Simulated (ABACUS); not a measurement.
## KTaO₃: single-point calculation at one volume of an equation of state (part 1 of 2)

KTaO₃ (5 atoms in the cell), computed with Kohn-Sham DFT of a periodic cell, r2SCAN, SG15 ONCV 1.2 PBE, no spin polarisation (ABACUS 3.10.1).

The structure derives from an entry of the Crystallography Open Database. It belongs to a series of runs on one base structure; here: volume scaled by 1.02.

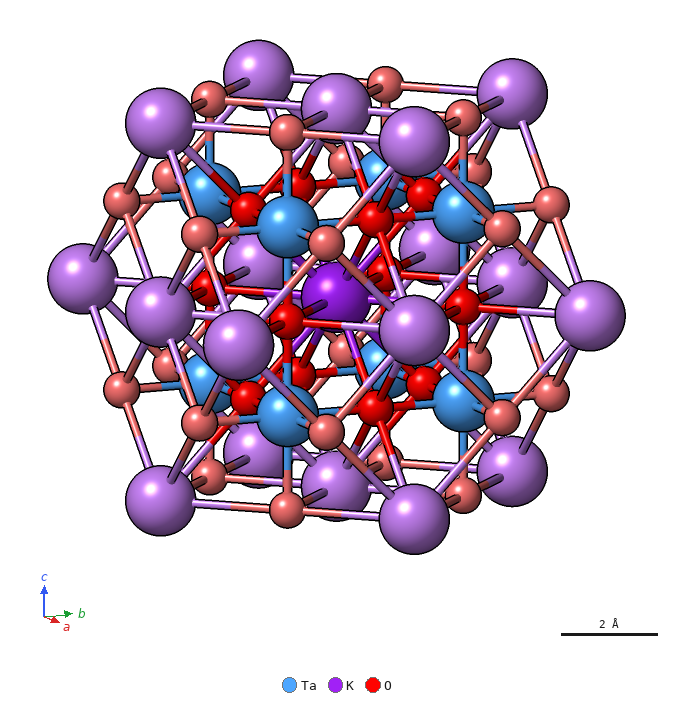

*The structure as given in the input (ball-and-stick view of the cell of the calculation, seen slightly off an axis; neighbours outside the cell are drawn fainter). An atom can appear more than once, as a periodic image.*

## Summary

- outcome: converged
- space group (tolerance 0.01 Å): Pm-3m (221)
- electrons treated: 54
- free energy: −8826.4794 eV
- Fermi energy: 12.261 eV
- gap on the k-point mesh: 2.22 eV
- pressure: −7.36 GPa
- largest force (length of the vector): under 0.001 eV/Å
- hardware: 4 threads of Intel Xeon (Granite Rapids), 176 GiB of memory available, shared host

## Remarks

Spin–orbit coupling is left out, which matters for Ta. The cell is under a tension of 7.4 GPa at this level, so it is not at its equilibrium volume.

## Input file
```
INPUT_PARAMETERS
suffix              KTaO3
calculation         scf
basis_type          pw
pseudo_dir          ./
latname             sc
symmetry            1
dft_functional      MGGA_X_R2SCAN+MGGA_C_R2SCAN
ecutwfc             97
pseudo_rcut         7
nspin               1
nbands              33
ks_solver           dav
smearing_method     fd
smearing_sigma      0.00367493
scf_thr             1e-08
scf_nmax            100
mixing_type         broyden
mixing_beta         0.7
cal_force           1
cal_stress          1
mixing_tau          1
kpar                4
```

## File STRU
```
ATOMIC_SPECIES
Ta 180.9479 Ta_ONCV_PBE-1.2.upf
K 39.0983 K_ONCV_PBE-1.2.upf
O 15.9990 O_ONCV_PBE-1.2.upf

LATTICE_CONSTANT
7.5867087051

ATOMIC_POSITIONS
Direct

Ta
0.0
1
0.0000000000 0.0000000000 0.0000000000 1 1 1

K
0.0
1
0.5000000000 0.5000000000 0.5000000000 1 1 1

O
0.0
3
0.0000000000 0.0000000000 0.5000000000 1 1 1
0.0000000000 0.5000000000 0.0000000000 1 1 1
0.5000000000 0.0000000000 0.0000000000 1 1 1
```

## File KPT
```
K_POINTS
0
Gamma
4 4 4 0 0 0
```

Launched with:
```bash
OMP_NUM_THREADS=1 mpirun -np 4 abacus > log
```

## What the program printed
```
ABACUS v3.10.1

               Atomic-orbital Based Ab-initio Computation at UStc

 ------------------------------------------------------------------------------------

 READING GENERAL INFORMATION
                           global_out_dir = OUT.KTaO3/
                           global_in_card = INPUT
                               pseudo_dir = ./
                              orbital_dir =
                                    DSIZE = 4
                                    GSIZE = 1

 READING UNITCELL INFORMATION
                                    ntype = 3
                  lattice constant (Bohr) = 7.58671
              lattice constant (Angstrom) = 4.01471

 READING ATOM TYPE 1
                               atom label = Ta
                      L=0, number of zeta = 1
                      L=1, number of zeta = 1
                      L=2, number of zeta = 1
             number of atom for this type = 1

 READING ATOM TYPE 2
                               atom label = K
                      L=0, number of zeta = 1
                      L=1, number of zeta = 1
                      L=2, number of zeta = 1
             number of atom for this type = 1

 READING ATOM TYPE 3
                               atom label = O
                      L=0, number of zeta = 1
                      L=1, number of zeta = 1
                      L=2, number of zeta = 1
             number of atom for this type = 3

                        TOTAL ATOM NUMBER = 5
DIRECT COORDINATES
    atom                   x                   y                   z     mag                  vx                  vy                  vz
taud_Ta1            0.0000000000        0.0000000000        0.0000000000  0.0000        0.0000000000        0.0000000000        0.0000000000
taud_K1            0.5000000000        0.5000000000        0.5000000000  0.0000        0.0000000000        0.0000000000        0.0000000000
taud_O1            0.0000000000        0.0000000000        0.5000000000  0.0000        0.0000000000        0.0000000000        0.0000000000
taud_O2            0.0000000000        0.5000000000        0.0000000000  0.0000        0.0000000000        0.0000000000        0.0000000000
taud_O3            0.5000000000        0.0000000000        0.0000000000  0.0000        0.0000000000        0.0000000000        0.0000000000

                          Volume (Bohr^3) = 436.677
                             Volume (A^3) = 64.7088

 Lattice vectors: (Cartesian coordinate: in unit of a_0)
                   +1                  +0                  +0
                   +0                  +1                  +0
                   +0                  +0                  +1
 Reciprocal vectors: (Cartesian coordinate: in unit of 2 pi/a_0)
                   +1                  -0                  +0
                   -0                  +1                  -0
                   +0                  -0                  +1
 The esolver type has been set to : ksdft_pw

                PAO radial cut off (Bohr) = 7

 Read in pseudopotential file is Ta_ONCV_PBE-1.2.upf
                     pseudopotential type = NC
          exchange-correlation functional = PBE
                 nonlocal core correction = 0
                        valence electrons = 27
                                     lmax = 3
                           number of zeta = 0
                     number of projectors = 8
                           L of projector = 0
                           L of projector = 0
                           L of projector = 1
                           L of projector = 1
                           L of projector = 2
                           L of projector = 2
                           L of projector = 3
                           L of projector = 3
 XC functional updated to : MGGA_X_R2SCAN+MGGA_C_R2SCAN
          exchange-correlation functional = MGGA_X_R2SCAN+MGGA_C_R2SCAN
                PAO radial cut off (Bohr) = 7

 Read in pseudopotential file is K_ONCV_PBE-1.2.upf
                     pseudopotential type = NC
          exchange-correlation functional = PBE
                 nonlocal core correction = 0
                        valence electrons = 9
                                     lmax = 2
                           number of zeta = 0
                     number of projectors = 6
                           L of projector = 0
                           L of projector = 0
                           L of projector = 1
                           L of projector = 1
                           L of projector = 2
                           L of projector = 2
 XC functional updated to : MGGA_X_R2SCAN+MGGA_C_R2SCAN
          exchange-correlation functional = MGGA_X_R2SCAN+MGGA_C_R2SCAN
                PAO radial cut off (Bohr) = 7

 Read in pseudopotential file is O_ONCV_PBE-1.2.upf
                     pseudopotential type = NC
          exchange-correlation functional = PBE
                 nonlocal core correction = 0
                        valence electrons = 6
                                     lmax = 1
                           number of zeta = 0
                     number of projectors = 4
                           L of projector = 0
                           L of projector = 0
                           L of projector = 1
                           L of projector = 1
 XC functional updated to : MGGA_X_R2SCAN+MGGA_C_R2SCAN
          exchange-correlation functional = MGGA_X_R2SCAN+MGGA_C_R2SCAN
     initial pseudo atomic orbital number = 0

 SETUP THE ELECTRONS NUMBER
            electron number of element Ta = 27
      total electron number of element Ta = 27
             electron number of element K = 9
       total electron number of element K = 9
             electron number of element O = 6
       total electron number of element O = 18
            AUTOSET number of electrons:  = 54
                           occupied bands = 27
                                   NBANDS = 33
                                   NLOCAL = 45

%%%%%%%%%%%%%%%%%%%%%%%%%%%%%%%%%%%%%%%%%%%%%%%%%%%%%%%%%%%%%%%%%%%%%%%%%%%%%%%%%%%%%%%%%%%%%%%%%%%%%%%%%%
 Warning: the number of valence electrons in pseudopotential > 5 for Ta: [Xe] 4f14 5d3 6s2
 Warning: the number of valence electrons in pseudopotential > 1 for K: [Ar] 4s1
 Pseudopotentials with additional electrons can yield (more) accurate outcomes, but may be less efficient.
 If you're confident that your chosen pseudopotential is appropriate, you can safely ignore this warning.
%%%%%%%%%%%%%%%%%%%%%%%%%%%%%%%%%%%%%%%%%%%%%%%%%%%%%%%%%%%%%%%%%%%%%%%%%%%%%%%%%%%%%%%%%%%%%%%%%%%%%%%%%%

 SETUP THE PLANE WAVE BASIS
 energy cutoff for charge/potential (unit:Ry) = 388
            fft grid for charge/potential = [ 48, 48, 48 ]
                        fft grid division = [ 1, 1, 1 ]
        big fft grid for charge/potential = [ 48, 48, 48 ]
                                     nbxx = 110592
                                     nrxx = 110592

 SETUP PLANE WAVES FOR CHARGE/POTENTIAL
                    number of plane waves = 56259
                         number of sticks = 1781

 PARALLEL PW FOR CHARGE/POTENTIAL
     PROC   COLUMNS(POT)             PW
        1           1781          56259
 --------------- sum -------------------
        1           1781          56259
                            number of |g| = 474
                                  max |g| = 565
                                  min |g| = 0

----------- Double Check Mixing Parameters Begin ------------
mixing_type: broyden
mixing_beta: 0.7
mixing_gg0: 1
mixing_gg0_min: 0.1
mixing_ndim: 8
----------- Double Check Mixing Parameters End ------------

 LATTICE VECTORS: (CARTESIAN COORDINATE: IN UNIT OF A0)
                   +1                  +0                  +0
                   +0                  +1                  +0
                   +0                  +0                  +1
                       right hand lattice = 1
                                   NORM_A = 1
                                   NORM_B = 1
                                   NORM_C = 1
                           ALPHA (DEGREE) = 90
                           BETA  (DEGREE) = 90
                           GAMMA (DEGREE) = 90

 The lattice vectors have been changed (STRU_SIMPLE.cif)

(for optimal symmetric configuration:)
                             BRAVAIS TYPE = 1
                     BRAVAIS LATTICE NAME = 01. Cubic P (simple)
                                    ibrav = 1
                                    IBRAV = 1
                                  BRAVAIS = SIMPLE CUBIC
                       LATTICE CONSTANT A = 1
Original cell was already a primitive cell.
                        ROTATION MATRICES = 48
              PURE POINT GROUP OPERATIONS = 48
                   SPACE GROUP OPERATIONS = 48
                              POINT GROUP = O_h
               POINT GROUP IN SPACE GROUP = O_h

 SETUP K-POINTS
                                    nspin = 1
                   Input type of k points = Monkhorst-Pack(Gamma)
                                   nkstot = 64
                       right hand lattice = 1
(for reciprocal lattice: )
                             BRAVAIS TYPE = 1
                     BRAVAIS LATTICE NAME = 01. Cubic P (simple)
                                    ibrav = 1
                       right hand lattice = 1
(for k-lattice: )
                             BRAVAIS TYPE = 1
                     BRAVAIS LATTICE NAME = 01. Cubic P (simple)
                                    ibrav = 1
                       right hand lattice = 1
                        ROTATION MATRICES = 48
                               nkstot_ibz = 10
K-POINTS REDUCTION ACCORDING TO SYMMETRY
     IBZ    DIRECT_X    DIRECT_Y    DIRECT_Z  WEIGHT  ibz2bz
       1  0.00000000  0.00000000  0.00000000  0.0156       0
       2  0.25000000  0.00000000  0.00000000  0.0938       1
       3  0.50000000  0.00000000  0.00000000  0.0469       2
       4  0.25000000  0.25000000  0.00000000  0.1875       5
       5  0.50000000  0.25000000  0.00000000  0.1875       6
       6  0.50000000  0.50000000  0.00000000  0.0469      10
       7  0.25000000  0.25000000  0.25000000  0.1250      21
       8  0.50000000  0.25000000  0.25000000  0.1875      22
       9  0.50000000  0.50000000  0.25000000  0.0938      26
      10  0.50000000  0.50000000  0.50000000  0.0156      42

                               nkstot now = 10
[... K-POINTS DIRECT COORDINATES: 10 rows ...]

           k-point number in this process = 3
       minimum distributed K point number = 2
[... stars of the k points ...]

[... K-POINTS CARTESIAN COORDINATES: 3 rows ...]

[... K-POINTS DIRECT COORDINATES: 3 rows ...]
```
